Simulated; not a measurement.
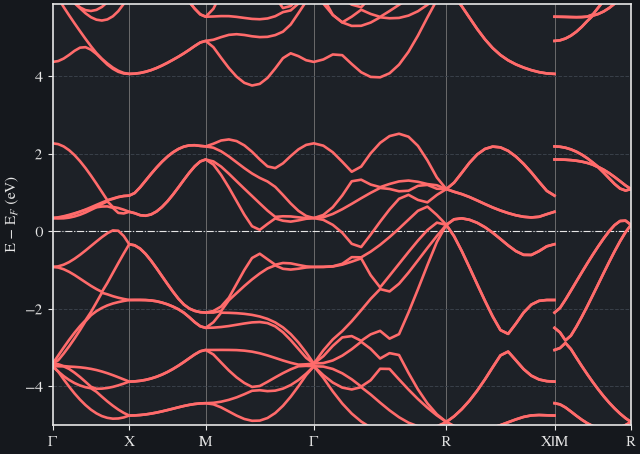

Band structure. Energies are counted from the Fermi level.

Which of these calculations gave it?
A. Te, space group P4_132 (No. 213), 4 atoms in the cell (cubic a = 5.223 Å); PBE
B. bcc Sn, space group Im-3m (No. 229), 1 atom in the primitive cell (cubic a = 3.789 Å); LDA
C. TaSi₂, space group P6_422 (No. 181), 9 atoms in the cell (a = 4.784 Å, c = 6.570 Å (hexagonal axes)); PBE

Answer. A. A metal: bands cross the Fermi level along this path. At Γ the nearest levels lie 0.93 eV below and 0.34 eV above the Fermi level. A simple cubic lattice: the path Γ–X–M–Γ–R–X|M–R runs through the special points of its Brillouin zone.

PBE, built-in PAW, no spin polarisation, no spin-orbit coupling, 4×4×4 k mesh, 420 eV cutoff, Fermi-Dirac smearing of 0.05 eV.

Spin-orbit coupling is left out, which matters for Te. The k mesh is thin for a metal, so its Fermi level is uncertain. The cell was built by a generator and needn't be a form met in nature. Bands are joined in order of energy, so crossings between the computed points show as kinks or gaps.

Wall time of the runs: LDA band structure, 1.9 s on 2 threads; PBE band structure (2 runs, 4 to 9 atoms), 16 s each on 2 to 4 threads. They ran on Arm Neoverse V1 or Arm Neoverse V2. Each time covers all that its run computed. The hosts were shared, and the program was a development build.
